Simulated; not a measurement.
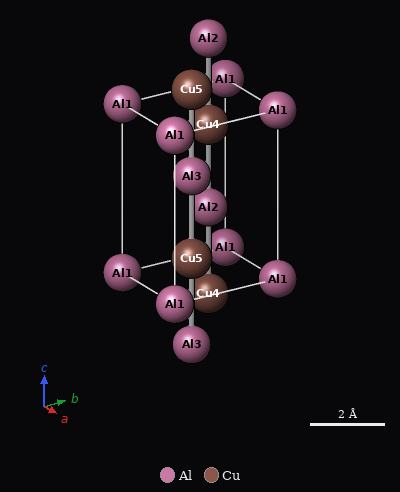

**Figure 1.** The structure (ball-and-stick view of the cell of the calculation, seen slightly off an axis; bonded neighbours outside the cell are drawn too; atoms are numbered from 1 in the order of the input). An atom can appear more than once, as a periodic image.

# Al3Cu2: a changed input and its effect

System: Al3Cu2 (P-3m1, 5 atoms in the cell).
Method of run A: DFT PBE, scalar-relativistic, plane waves, PAW, PAW set soft_1, no spin polarisation.

The structure derives from a Materials Project entry. Text and figures count atoms from 1; the logs count them from 0 in places.

The input, run A:
```yaml
crystal:
  lattice:
    - [4.2876909808, 0.0, 0.0]
    - [-2.1438454904, 3.7132493129, 0.0]
    - [0.0, 0.0, 4.6872194843]
  atoms:
    - { symbol: Al, position: [0.0, 0.0, 0.0] }
    - { symbol: Al, position: [0.3333333333, 0.6666666667, 0.3512231722] }
    - { symbol: Al, position: [0.6666666667, 0.3333333333, 0.6487768278] }
    - { symbol: Cu, position: [0.3333333333, 0.6666666667, 0.8402404613] }
    - { symbol: Cu, position: [0.6666666667, 0.3333333333, 0.1597595387] }
basis:
  ecutwfc: 520.0
kpoints:
  mp_grid: { grid: [12, 12, 8] }
hamiltonian:
  xc: pbe
  pseudopotentials: { kind: paw, paw: { folder: soft_1 } }
scf:
  occupations: { method: gaussian, width: 0.15 }
output:
  forces: true
  stress: true
  eigenvalues: true
```

Launched with:
```bash
dft run input.yaml --threads 4 --pin off --max-ram 8192MiB --backend cpu --events-out ev --progress --plain --runs-dir out
```

Hardware: 4 threads of Arm Neoverse N1, 98 GiB of memory available, shared host.

Output, shortened to warnings, some set-up lines, iterations and results (run A):
```
Basis set: ecut = 520 eV, 2003 PW (Γ), exchange–correlation on 64×64×72 points (8 copies of the dense FFT grid, shifted against one another)
Symmetry: 12 space group operations
k-points: 131 of 1152
Initial density: superposition of atomic densities (chi_scale 0.1, normalization cell, long waves kept (reshape's long-wave potential 0.00 eV rms))
[...]
SCF iter   1: F=—  HF=-14869.160839 eV  |F-HF|=—  |Δ(HF+E_count)|=         —  Δρ=3.21e-1  dr2=5.35e1  ethr=3.10e-3  ⟨swp⟩=6.2  Hψ=16346  notcnv=0
SCF iter   2: F=—  HF=-14864.371752 eV  |F-HF|=—  |Δ(HF+E_count)|=    4.79e0  Δρ=9.49e-2  dr2=5.92e0  ethr=3.10e-3  ⟨swp⟩=2.5  Hψ=8667  notcnv=0  defer=86
SCF iter   3: F=—  HF=-14863.567024 eV  |F-HF|=—  |Δ(HF+E_count)|=   8.05e-1  Δρ=4.95e-2  dr2=1.75e0  ethr=3.10e-3  ⟨swp⟩=2.0  Hψ=5423  notcnv=0  defer=103
SCF iter   4: F=—  HF=-14863.351510 eV  |F-HF|=—  |Δ(HF+E_count)|=   2.16e-1  Δρ=1.11e-2  dr2=1.38e-1  ethr=3.10e-3  ⟨swp⟩=2.5  Hψ=5646  notcnv=0  defer=105
SCF iter   5: F=—  HF=-14863.348327 eV  |F-HF|=—  |Δ(HF+E_count)|=   3.18e-3  Δρ=2.53e-3  dr2=3.16e-3  ethr=2.94e-4  ⟨swp⟩=2.0  Hψ=6968  notcnv=0  defer=110
SCF iter   6: F=—  HF=-14863.348873 eV  |F-HF|=—  |Δ(HF+E_count)|=   5.46e-4  Δρ=5.14e-4  dr2=2.05e-4  ethr=6.73e-6  ⟨swp⟩=2.1  Hψ=6415  notcnv=0  defer=110
SCF iter   7: F=—  HF=-14863.348820 eV  |F-HF|=—  |Δ(HF+E_count)|=   5.26e-5  Δρ=1.10e-4  dr2=2.20e-5  ethr=4.36e-7  ⟨swp⟩=2.0  Hψ=6366  notcnv=0  defer=110
SCF iter   8: F=—  HF=-14863.348841 eV  |F-HF|=—  |Δ(HF+E_count)|=   2.04e-5  Δρ=6.30e-5  dr2=3.27e-6  ethr=4.68e-8  ⟨swp⟩=2.6  Hψ=5644  notcnv=0  defer=110
SCF iter   9: F=-14863.348841 eV  HF=-14863.348841 eV  |F-HF|=1.09e-8  |Δ(HF+E_count)|=   2.72e-7  Δρ=7.18e-6  dr2=8.38e-8  ethr=2.13e-10  ⟨swp⟩=7.8  Hψ=19699  notcnv=0
SCF 1 converged in 9 iterations: F = -14863.348841 eV  dr2 = 8.38e-8
SCF converged after 9 iterations
Free energy (F): -14863.348841 eV
Harris-Foulkes:  -14863.348841 eV  (|F-HF|=1.09e-8)
Internal energy: -14863.329324 eV  (E = F + TS)
E sigma→0 (E₀):  -14863.339082 eV
Entropy (-TS):   -0.019516 eV (-3.903 meV/atom)
Fermi energy:    10.783483 eV
--- Per-component energies (eV) ---
  E_band       = -951.927408
  E_kinetic    = 594.821528
  E_local      = -12549.362729  (includes V_loc(G=0)·N_el)
  E_nonlocal   = 1798.211596
  E_hartree    = 5476.977815
  E_xc         = -253.460800
  E_vxc        = -268.920856  (∫ρ·V_xc dr)
  E_paw        = -5031.097388  (= ΣΔE_a)
  E_vpaw       = -1480.642829  (= ΣTr[D̂ρ^β])
  E_aug_tail   = 0.000713  (compensation charges beyond the density's cutoff)
  E_ewald      = -4899.420060
  E_smearing   = -0.019516  (= −TS)
  E_closure    = -0.000000  (closes the sum)
  Σ components = -14863.348841   (vs F -14863.348841, Δ=0.00e0)
--- Forces (eV/Å), atoms counted from 1 ---
  atom   1  Al     0.00000000     0.00000000     0.00000000
  atom   2  Al    -0.00000000    -0.00000000    -0.13909379
  atom   3  Al     0.00000000     0.00000000     0.13909379
  atom   4  Cu     0.00000000     0.00000000     0.54085386
  atom   5  Cu    -0.00000000    -0.00000000    -0.54085386
  max |Σ_I F_I| component: 9.25e-18 eV/Å
--- Stress (GPa, compression-positive) ---
       -4.383158       0.000000       0.000000
        0.000000      -4.383158       0.000000
        0.000000       0.000000      17.455859
  P = ⅓ Tr σ = 2.8965 GPa (28.965 kbar)
```

For run B the input was changed thus:
```diff
-basis:
-  ecutwfc: 520.0
+  dispersion: d4
+  mixing: { algorithm: msr1, beta: 0.7, ndim: 4 }
```

Predict how the results change.

The total energies belong to different models, so their difference says nothing on which is more stable or more accurate. The pressure goes from 2.90 to −1.29 GPa. The SCF takes 13 iterations against 9. The plane waves at Γ go from 2003 to 1461.

Output, shortened to warnings, some set-up lines, iterations and results (run B):
```
Basis set: ecut = 420 eV, 1461 PW (Γ), exchange–correlation on 60×60×64 points (8 copies of the dense FFT grid, shifted against one another)
Symmetry: 12 space group operations
k-points: 131 of 1152
Initial density: superposition of atomic densities (chi_scale 0.1, normalization cell, long waves kept (reshape's long-wave potential 0.00 eV rms))
[...]
SCF iter   1: F=—  HF=-14871.169463 eV  |F-HF|=—  |Δ(HF+E_count)|=         —  Δρ=3.21e-1  dr2=5.35e1  ethr=3.10e-3  ⟨swp⟩=6.0  Hψ=16196  notcnv=0
SCF iter   2: F=—  HF=-14887.180968 eV  |F-HF|=—  |Δ(HF+E_count)|=    1.60e1  Δρ=3.80e-1  dr2=5.45e1  ethr=3.10e-3  ⟨swp⟩=4.0  Hψ=15976  notcnv=0  defer=86
SCF iter   3: F=—  HF=-14866.965789 eV  |F-HF|=—  |Δ(HF+E_count)|=    2.02e1  Δρ=1.41e-1  dr2=7.62e0  ethr=3.10e-3  ⟨swp⟩=4.0  Hψ=11688  notcnv=0  defer=110
SCF iter   4: F=—  HF=-14865.366032 eV  |F-HF|=—  |Δ(HF+E_count)|=    1.60e0  Δρ=1.45e-2  dr2=1.47e-1  ethr=3.10e-3  ⟨swp⟩=2.2  Hψ=8570  notcnv=0  defer=115
SCF iter   5: F=—  HF=-14865.559751 eV  |F-HF|=—  |Δ(HF+E_count)|=   1.94e-1  Δρ=4.87e-2  dr2=1.16e0  ethr=3.14e-4  ⟨swp⟩=2.0  Hψ=8276  notcnv=0  defer=112  recentre
SCF iter   6: F=—  HF=-14865.359066 eV  |F-HF|=—  |Δ(HF+E_count)|=   2.01e-1  Δρ=9.93e-3  dr2=4.87e-2  ethr=3.14e-4  ⟨swp⟩=2.1  Hψ=6703  notcnv=0  defer=115
SCF iter   7: F=—  HF=-14865.360396 eV  |F-HF|=—  |Δ(HF+E_count)|=   1.33e-3  Δρ=3.50e-3  dr2=6.33e-3  ethr=1.04e-4  ⟨swp⟩=2.1  Hψ=6378  notcnv=0  defer=113
SCF iter   8: F=—  HF=-14865.360678 eV  |F-HF|=—  |Δ(HF+E_count)|=   2.82e-4  Δρ=6.03e-4  dr2=2.48e-4  ethr=1.35e-5  ⟨swp⟩=2.0  Hψ=5467  notcnv=0  defer=113
SCF iter   9: F=—  HF=-14865.360682 eV  |F-HF|=—  |Δ(HF+E_count)|=   4.54e-6  Δρ=9.51e-5  dr2=1.16e-5  ethr=5.28e-7  ⟨swp⟩=2.0  Hψ=5720  notcnv=0  defer=113
SCF iter  10: F=—  HF=-14865.360721 eV  |F-HF|=—  |Δ(HF+E_count)|=   3.88e-5  Δρ=9.58e-5  dr2=4.30e-6  ethr=2.47e-8  ⟨swp⟩=2.0  Hψ=5754  notcnv=0  defer=113
SCF iter  11: F=—  HF=-14865.360720 eV  |F-HF|=—  |Δ(HF+E_count)|=   5.52e-7  Δρ=4.12e-5  dr2=8.66e-7  ethr=9.14e-9  ⟨swp⟩=2.0  Hψ=5467  notcnv=0  defer=113
SCF iter  12: F=—  HF=-14865.360720 eV  |F-HF|=—  |Δ(HF+E_count)|=   1.23e-7  Δρ=1.47e-5  dr2=1.19e-7  ethr=1.84e-9  ⟨swp⟩=1.5  Hψ=4397  notcnv=0  defer=113
SCF iter  13: F=-14865.360720 eV  HF=-14865.360720 eV  |F-HF|=9.75e-9  |Δ(HF+E_count)|=   2.46e-8  Δρ=4.51e-6  dr2=9.78e-9  ethr=2.13e-10  ⟨swp⟩=8.8  Hψ=16887  notcnv=0
SCF 1 converged in 13 iterations: F = -14865.360720 eV  dr2 = 9.78e-9
SCF converged after 13 iterations
Free energy (F): -14865.360720 eV
Harris-Foulkes:  -14865.360720 eV  (|F-HF|=9.75e-9)
Internal energy: -14865.341207 eV  (E = F + TS)
E sigma→0 (E₀):  -14865.350964 eV
Entropy (-TS):   -0.019513 eV (-3.903 meV/atom)
Fermi energy:    10.784868 eV
--- Per-component energies (eV) ---
  E_band       = -951.820176
  E_kinetic    = 595.214212
  E_local      = -12548.068016  (includes V_loc(G=0)·N_el)
  E_nonlocal   = 1796.445140
  E_hartree    = 5475.891254
  E_xc         = -253.548540
  E_vxc        = -269.035142  (∫ρ·V_xc dr)
  E_paw        = -5029.840963  (= ΣΔE_a)
  E_vpaw       = -1478.173602  (= ΣTr[D̂ρ^β])
  E_aug_tail   = 0.001804  (compensation charges beyond the density's cutoff)
  E_ewald      = -4899.420060
  E_disp       = -2.016037  (pairwise vdW)
  E_smearing   = -0.019513  (= −TS)
  E_closure    = -0.000000  (closes the sum)
  Σ components = -14865.360720   (vs F -14865.360720, Δ=0.00e0)
--- Forces (eV/Å), atoms counted from 1 ---
  atom   1  Al     0.00000000     0.00000000     0.00000000
  atom   2  Al     0.00000000    -0.00000000    -0.12432754
  atom   3  Al     0.00000000     0.00000000     0.12432754
  atom   4  Cu     0.00000000     0.00000000     0.52146217
  atom   5  Cu    -0.00000000    -0.00000000    -0.52146217
  max |Σ_I F_I| component: 1.39e-17 eV/Å
--- Stress (GPa, compression-positive) ---
       -8.568956       0.000000       0.000000
        0.000000      -8.568956      -0.000000
        0.000000       0.000000      13.273704
  P = ⅓ Tr σ = -1.2881 GPa (-12.881 kbar)
```

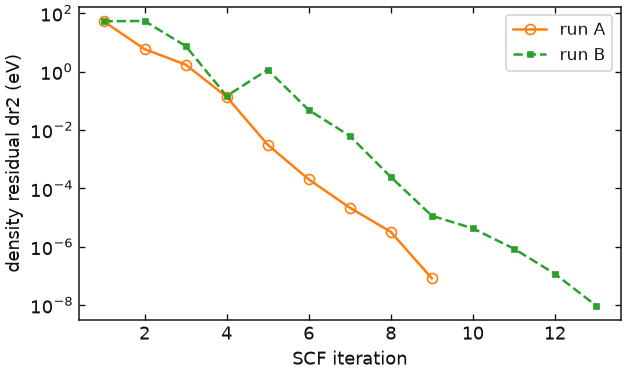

**Figure 2.** Convergence of the two runs: density residual dr2 against the SCF iteration. Run A takes 9 iterations in all, and run B takes 13.

The two runs side by side:

| quantity | run A | run B |
| --- | --- | --- |
| outcome | converged | converged |
| free energy per atom (eV) | −2972.6698 | −2973.0721 |
| energy per atom, smearing taken to zero (eV) | −2972.6678 | −2973.0702 |
| gap on the mesh (eV) | 0.00 | 0.00 |
| pressure (GPa) | 2.90 | −1.29 |
| largest force (eV/Å) | 0.541 | 0.521 |
| SCF iterations | 9 | 13 |
| irreducible k-points | 131 | 131 |
| plane waves at Γ | 2003 | 1461 |
| wall time (shared host) | 15 s | 12 s |
